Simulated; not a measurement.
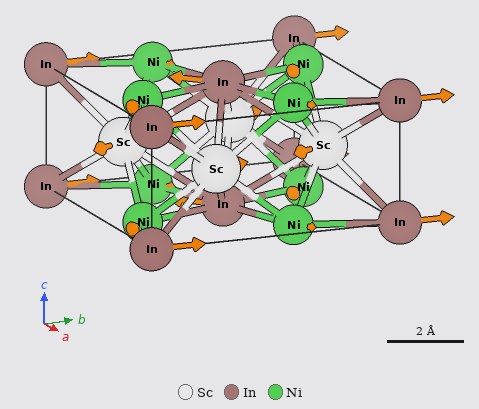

One vibrational mode of crystalline Sc₂InNi₂ at the zone centre. Displacements are drawn as orange arrows; their common scale and sign are arbitrary. A ball-and-stick model of the cell of the calculation, seen slightly off an axis.

These are results of DFT PBE, scalar-relativistic, plane waves, PAW, not measurements.

Input
```yaml
crystal:
  lattice:
    - [7.1802957788, 0.0, 0.0]
    - [0.0, 7.1802957788, 0.0]
    - [0.0, 0.0, 3.3601204042]
  atoms:
    - { symbol: Sc, position: [0.1686969133, 0.6686969133, 0.5] }
    - { symbol: Sc, position: [0.3313030867, 0.1686969133, 0.5] }
    - { symbol: Sc, position: [0.6686969133, 0.8313030867, 0.5] }
    - { symbol: Sc, position: [0.8313030867, 0.3313030867, 0.5] }
    - { symbol: In, position: [0.0, 0.0, 0.0] }
    - { symbol: In, position: [0.5, 0.5, 0.0] }
    - { symbol: Ni, position: [0.3760885156, 0.8760885156, 0.0] }
    - { symbol: Ni, position: [0.1239114844, 0.3760885156, 0.0] }
    - { symbol: Ni, position: [0.8760885156, 0.6239114844, 0.0] }
    - { symbol: Ni, position: [0.6239114844, 0.1239114844, 0.0] }
basis:
  ecutwfc: 420
kpoints:
  mp_grid: { grid: [6, 6, 12] }
hamiltonian:
  xc: pbe
scf:
  occupations: { method: fermi_dirac, width: 0.15 }
output:
  eigenvalues: true
phonons:
  method: dfpt
  eigenvectors: true
  qmesh: [1, 1, 2]
  temperatures: { t_max: 1000, t_step: 100 }
  qpath:
    path:
      - [[0.0, 0.0, 0.0], [0.0, 0.5, 0.0], [0.5, 0.5, 0.0], [0.0, 0.0, 0.0], [0.0, 0.0, 0.5], [0.0, 0.5, 0.5], [0.5, 0.5, 0.5], [0.0, 0.0, 0.5]]
      - [[0.0, 0.5, 0.0], [0.0, 0.5, 0.5]]
      - [[0.5, 0.5, 0.0], [0.5, 0.5, 0.5]]
    npoints: 8
```

Launched with:
```bash
dft run input.yaml --threads 4 --pin off --max-ram 8192MiB --backend cpu --events-out ev --progress --plain --runs-dir out
```

The frequencies depend somewhat on the k-mesh and the smearing.

**What mode is this, and where does it lie in the spectrum?**

This is the E_u mode (doubly degenerate; one member of the set is drawn) at 91 cm⁻¹, optical level 2 of 20, counted from below, infrared-active by symmetry. The kinetic energy is shared as In 67 %, Sc 19 %, Ni 14 %. In this calculation the crystal has no gap, so free carriers would screen its infrared response.

The PBE phonon run behind this needed 15 min of wall time on 4 threads of AMD EPYC 7R43 (Zen 3), with a peak memory of 4.9 GiB. The host was shared with other jobs. The program was a development build.
